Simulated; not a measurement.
The coordinates of a crystal:

```xyz
2
Lattice="2.8273 0.0000 0.0000 -1.4137 2.4485 0.0000 0.0000 0.0000 4.3190" Properties=species:S:1:pos:R:3 pbc="T T T"
Rh    1.4137    0.8162    3.2393
Rh    0.0000    1.6324    1.0798
```

> Say what kind of structure these coordinates give.

The element is rhodium. Its lattice is primitive hexagonal, its space group P6_3/mmc (No. 194). The arrangement is known as hexagonal close-packed (Mg type). The cell holds two atoms. The neighbours of Rh are twelve Rh in an anticuboctahedral arrangement at 2.71 to 2.83 Å. The bonds build a three-dimensional framework.

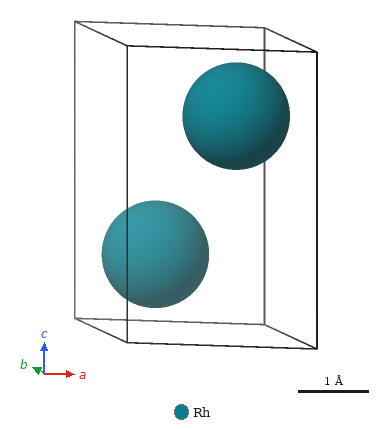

The structure above is drawn in spheres-only style and viewed slightly off an axis. The frame is the conventional unit cell; atoms at its boundary are shown with their periodic copies.

It goes back to a structure listed in the Materials Project. The cell was then strained or its atoms displaced on purpose. It was run through an electronic-structure code as a DFT input.

At this level of theory the cell isn't at rest (stretched, at -12 GPa), so its distances can differ from those at equilibrium, the more so the softer the solid.

Timing: the PBE single point behind this (2 atoms in its input) took 12 s (wall time) on one thread (processor not recorded). Launch command: `dft run input.yaml --threads 1 --pin off --max-ram 1331MiB --backend cpu --events-out ev --progress --plain --runs-dir out`. The program was a development build.
